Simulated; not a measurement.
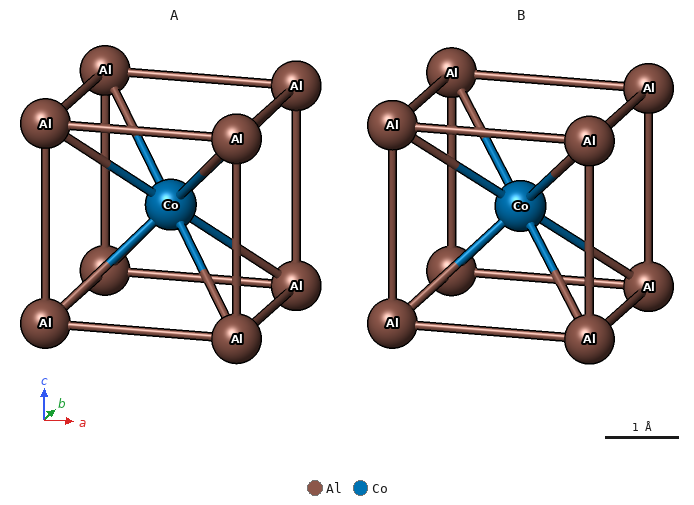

Two geometries of a crystal of AlCo (set up in Pm-3m): one is the relaxed structure, the other was perturbed away from it. The picture is a ball-and-stick view of the cell of the calculation, seen slightly off an axis.

Computed with an electronic-structure code, DFT PBE, scalar-relativistic, plane waves, PAW. Set-up: plane-wave cutoff 420 eV; k-point mesh 18 × 18 × 18; occupations gaussian; smearing width 0.1 eV; no spin polarisation.

Question: Which is the distorted one, and what does the distortion cost?

Answer: Structure A is the perturbed one. Uniaxial strain along a, −3.0 %, is applied. The b and c axes and the atoms are relaxed. It costs 8.7 meV per atom. The pressure goes from 0.0 to 2.7 GPa. The principal stresses (compression positive) are 8.0 GPa along a and none across it. Cell: a 2.852 → 2.766 Å (−3.0 %), b = c 2.852 → 2.876 Å (+0.9 %). Volume −1.3 %. The atoms keep their places relative to the cell (all moves are under 0.005 Å). Among the bonded contacts that change: Al–Al 2.852 → 2.766 to 2.876 Å, Co–Co 2.852 → 2.766 to 2.876 Å, Al–Co 2.470 → 2.460 Å. The space group (tolerance 0.01 Å) goes from Pm-3m (No. 221) to P4/mmm (No. 123).

Wall time of the runs with 2 atoms in the input, where recorded: PBE single point, 2.5 s on one thread of AMD EPYC 7R13 (Zen 3); PBE cell relaxation, 47 s on one thread of Arm Neoverse V1. This isn't a like-for-like benchmark. The hosts were shared, and the program was a development build.
